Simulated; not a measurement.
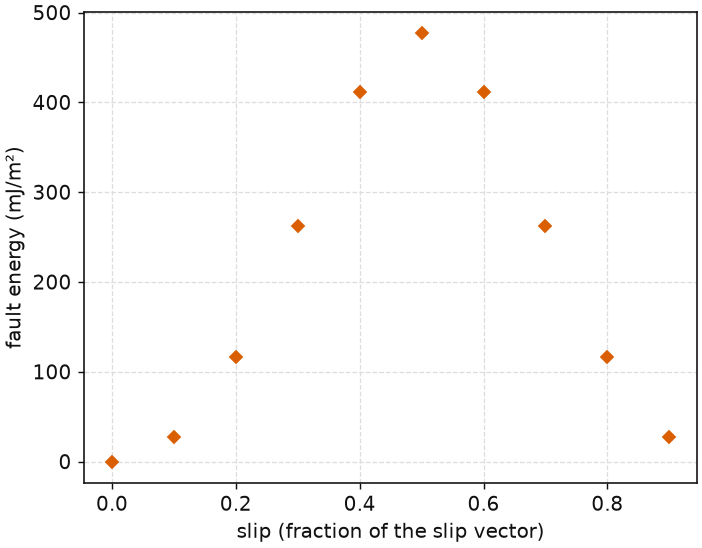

The picture above shows the fault energy against slip for SO₂, space group Aea2 (No. 41).

The given structure:
```
CELL_PARAMETERS angstrom
0.00000 -2.95496 -3.09023
0.00000 2.95496 -3.09023
12.19433 0.00000 0.00000
ATOMIC_POSITIONS crystal
S 0.00368 0.00368 0.62500
S 0.00368 0.00368 0.12500
S 0.50368 0.50368 0.87500
S 0.50368 0.50368 0.37500
O 0.72654 0.03377 0.69436
O 0.72654 0.03377 0.19436
O 0.03377 0.72654 0.05564
O 0.03377 0.72654 0.55564
O 0.22654 0.53377 0.80564
O 0.22654 0.53377 0.30564
O 0.53377 0.22654 0.94436
O 0.53377 0.22654 0.44436
```

Calculation: rigid slide of a crystal across a plane by tilting cell vector c, one fault a cell, unrelaxed, by plane-wave density functional theory with PAW datasets, free energies less that of the undisturbed cell; scalar-relativistic. Level: PBE with D3(BJ), no spin polarisation.

wave cutoff 420 eV; k mesh 5×5×2; occupations Gaussian; smearing width 0.05 eV; k shift (0, 0, 0) (mesh steps); start relaxed; height of the cut 0 (fraction of cell vector c); slip vector (1, 0) (multiples of cell vectors a and b).

The points at slip 0.6, 0.7, 0.8 and 0.9 follow from computed ones by symmetry.

From this curve and the settings, what does the calculation give for the shear traction and gap on the k mesh at the same points?

The shear traction goes from 0.00 GPa at slip 0.0 to −1.32 GPa at 0.9, not monotonically, with a high of 3.78 GPa at 0.3 and a low of −3.78 GPa at 0.7. The gap on the k mesh stays open and runs from 2.712 eV at slip 0.0 to 2.660 eV at 0.9, with its least value, 2.241 eV, at 0.5.

```json
{"slip (fraction of the slip vector)": "0.0", "shear traction (GPa)": "0.00", "gap on the k mesh (eV)": "2.712"}
{"slip (fraction of the slip vector)": "0.1", "shear traction (GPa)": "1.32", "gap on the k mesh (eV)": "2.660"}
{"slip (fraction of the slip vector)": "0.2", "shear traction (GPa)": "2.83", "gap on the k mesh (eV)": "2.539"}
{"slip (fraction of the slip vector)": "0.3", "shear traction (GPa)": "3.78", "gap on the k mesh (eV)": "2.425"}
{"slip (fraction of the slip vector)": "0.4", "shear traction (GPa)": "2.84", "gap on the k mesh (eV)": "2.313"}
{"slip (fraction of the slip vector)": "0.5", "shear traction (GPa)": "0.00", "gap on the k mesh (eV)": "2.241"}
{"slip (fraction of the slip vector)": "0.6", "shear traction (GPa)": "-2.84", "gap on the k mesh (eV)": "2.313"}
{"slip (fraction of the slip vector)": "0.7", "shear traction (GPa)": "-3.78", "gap on the k mesh (eV)": "2.425"}
{"slip (fraction of the slip vector)": "0.8", "shear traction (GPa)": "-2.83", "gap on the k mesh (eV)": "2.539"}
{"slip (fraction of the slip vector)": "0.9", "shear traction (GPa)": "-1.32", "gap on the k mesh (eV)": "2.660"}
```

Note: odd k mesh can miss points on the zone edge.

Cost: 6 of the runs behind this (PBE+D3(BJ) single point; inputs of 12 atoms) took 11 to 14 s of wall time each (median 13 s), on 2 threads of Arm Neoverse V1. Launch command: `dft run input.yaml --threads 2 --pin off --max-ram 5120MiB --backend cpu --events-out ev --progress --plain --runs-dir out`. The hosts were shared with other jobs. The program was a development build.
